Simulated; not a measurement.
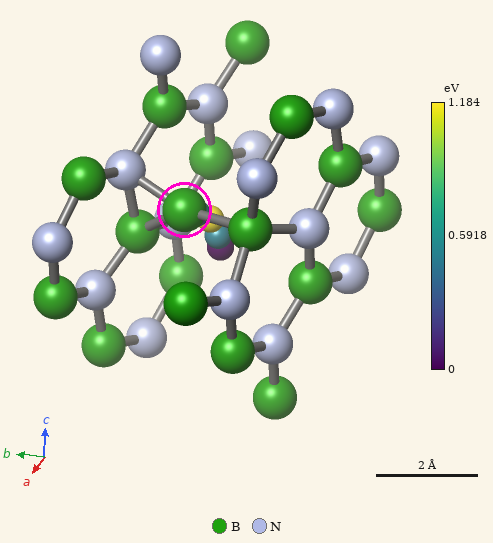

A search for the minimum-energy path of a defect cell of composition B17N16 (33 atoms in the cell) by the nudged elastic band. Images are numbered from 0 (start) to 4 (end). The start is drawn whole; smaller spheres mark the moving atoms (B) in the later images, joined by lines and coloured by the energy of the image relative to the start. Style: ball-and-stick. Shown: the atoms within 4.0 Å of the middle of the path, from a free direction. The moving atom is ringed, with any periodic copies. Bonds to atoms that aren't drawn are left out.

All numbers below come from an electronic-structure code, DFT PBE+D3(BJ), scalar-relativistic, plane waves, PAW. Settings: plane-wave cutoff 420 eV; k-point mesh 2 × 2 × 2; Gaussian smearing 0.02 eV; spin collinear; 3 movable images; climbing image.

Describe the path and its energy.

A B atom travels furthest, 1.95 Å from end to end, along [1 −1 0], on a path that bends up to 0.25 Å away from the straight line. At the highest image its nearest neighbour (B) is 1.75 Å away, against 1.50 Å at the start, and the surrounding atoms stand up to 0.35 Å off the mean of their end positions. Breaking: B–B (1.71 → 3.01 Å), B–N (1.50 → 2.67 Å). Forming: B–B (3.01 → 1.71 Å), B–N (2.67 → 1.50 Å). The barrier is about 1.18 eV in both directions, with image 2 at the top; the ends have the same energy. The band converged in 9 iterations. The largest component of the band force went from 5.8 to 0.038 eV/Å. The climbing image converged on the top of the path. Its curvatures weren't checked.

Limits of the set-up: the periodic images lie only 6.7 Å apart, so the values are limited by the cell's size.

Cost: 3.8 min on 4 threads of Intel(R) Xeon(R) 6975P-C (Granite Rapids) (shared host), peak memory 1.8 GiB.
